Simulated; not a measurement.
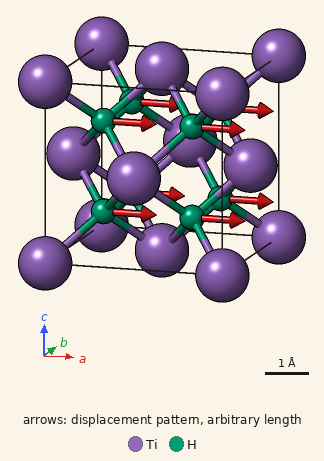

The lowest optical mode of solid TiH2, space group Fm-3m (No. 225), at the zone centre. The red arrows are the displacements of the atoms (eigenvector over the root of the mass), of arbitrary overall length and sign. A ball-and-stick model of the conventional cell (4 times the calculation's cell), seen slightly off an axis. Lengths and directions refer to the drawn axes.

All numbers below come from DFT LDA, scalar-relativistic, plane waves, PAW. Set-up: plane-wave cutoff 420 eV; k-point mesh 18 × 18 × 18; occupations fermi dirac; smearing width 0.15 eV; no spin polarisation.

The frequencies depend somewhat on the k-mesh and the smearing.

Is this crystal at a minimum with respect to the drawn distortion?

Answer. Yes: this softest mode has a real frequency, and so have all others here. That speaks for this wave vector alone: the rest of the zone wasn't checked in this run. This is the T₁u mode (triply degenerate; one member of the set is drawn) at 1186 cm⁻¹, the lowest optical level, infrared-active by symmetry. The Ti atoms hardly move; the H sublattice moves as a whole against them, along a; the kinetic energy is shared as H 96 %, Ti 4 %. The crystal is a metal, so free carriers screen the infrared response.

Timing: a run of the LDA phonon calculation behind this took 74 s on one thread of Arm Neoverse V2, with a peak memory of 0.87 GiB. Launch command: `dft run input.yaml --threads 1 --pin off --max-ram 3072MiB --backend cpu --events-out ev --progress --plain --runs-dir out`. The host was shared, so the time is rough. The program was a development build.
